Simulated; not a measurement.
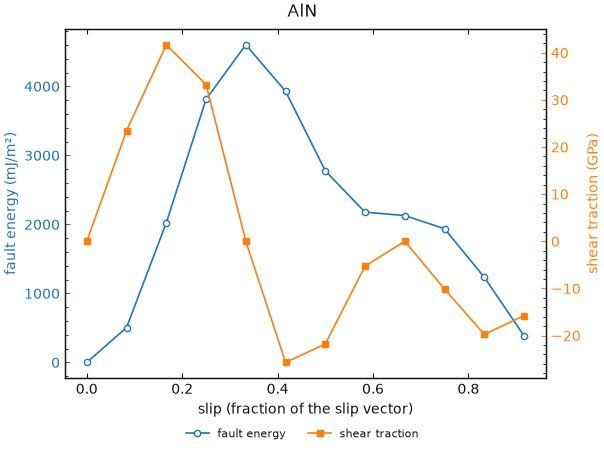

The plot gives the computed fault energy and shear traction against slip for AlN, space group F-43m (No. 216).

Starting cell:
```yaml
crystal:
  lattice:
    - [2.18490, -2.18490, 0.00000]
    - [2.18490, 0.00000, -2.18490]
    - [8.73960, 8.73960, 8.73960]
  atoms:
    - { symbol: Al, position: [0.00000, 0.00000, 0.39580] }
    - { symbol: Al, position: [0.33333, 0.33333, 0.22913] }
    - { symbol: Al, position: [0.66667, 0.66667, 0.56247] }
    - { symbol: Al, position: [0.00000, 0.00000, 0.89580] }
    - { symbol: Al, position: [0.33333, 0.33333, 0.72913] }
    - { symbol: Al, position: [0.66667, 0.66667, 0.06247] }
    - { symbol: N, position: [0.66667, 0.66667, 0.43747] }
    - { symbol: N, position: [0.00000, 0.00000, 0.27080] }
    - { symbol: N, position: [0.33333, 0.33333, 0.60413] }
    - { symbol: N, position: [0.66667, 0.66667, 0.93747] }
    - { symbol: N, position: [0.00000, 0.00000, 0.77080] }
    - { symbol: N, position: [0.33333, 0.33333, 0.10413] }
```

Computed with an electronic-structure code: rigid slide of a crystal across a plane by tilting cell vector c, one fault a cell, unrelaxed, by plane-wave density functional theory with PAW datasets, free energies less that of the undisturbed cell; scalar-relativistic. Level: r2SCAN, no spin polarisation.

```csv
setting,value
wave cutoff,500 eV
k mesh,8×8×2
occupations,Gaussian
smearing width,0.05 eV
k shift,"(0, 0, 0) (mesh steps)"
start,relaxed
height of the cut,0 (fraction of cell vector c)
slip vector,"(1, 1) (multiples of cell vectors a and b)"
```

> How high is the barrier to slip, and is there a metastable fault?

The highest fault energy among the points, a lower bound to the barrier to rigid slip along this vector, is 4600 mJ/m² at slip 0.333; no local minimum, hence no metastable fault, shows among the points.

> Read off the course of the shear traction.

It goes from 0.00 GPa at slip 0.0000 to −15.75 GPa at 0.9167, not monotonically, with a high of 41.69 GPa at 0.1667 and a low of −25.70 GPa at 0.4167.

The computed values:

| slip (fraction of the slip vector) | fault energy (mJ/m²) | shear traction (GPa) |
| --- | --- | --- |
| 0.0000 | 0.0 | 0.00 |
| 0.0833 | 504.7 | 23.45 |
| 0.1667 | 2023.4 | 41.69 |
| 0.2500 | 3812.3 | 33.24 |
| 0.3333 | 4602.8 | 0.02 |
| 0.4167 | 3929.2 | −25.70 |
| 0.5000 | 2775.7 | −21.78 |
| 0.5833 | 2176.6 | −5.26 |
| 0.6667 | 2128.0 | 0.00 |
| 0.7500 | 1936.4 | −10.16 |
| 0.8333 | 1232.6 | −19.77 |
| 0.9167 | 385.4 | −15.75 |

Timing: 12 of the runs behind this (r2SCAN single point; inputs of 12 atoms) took 11 to 27 s of wall time each (median 19 s), on 2 threads of Intel Xeon Platinum 8259CL (Skylake/Cascade Lake). Launch command: `dft run input.yaml --threads 2 --pin off --max-ram 5120MiB --backend cpu --events-out ev --progress --plain --runs-dir out`. The hosts were shared, and the program was a development build.
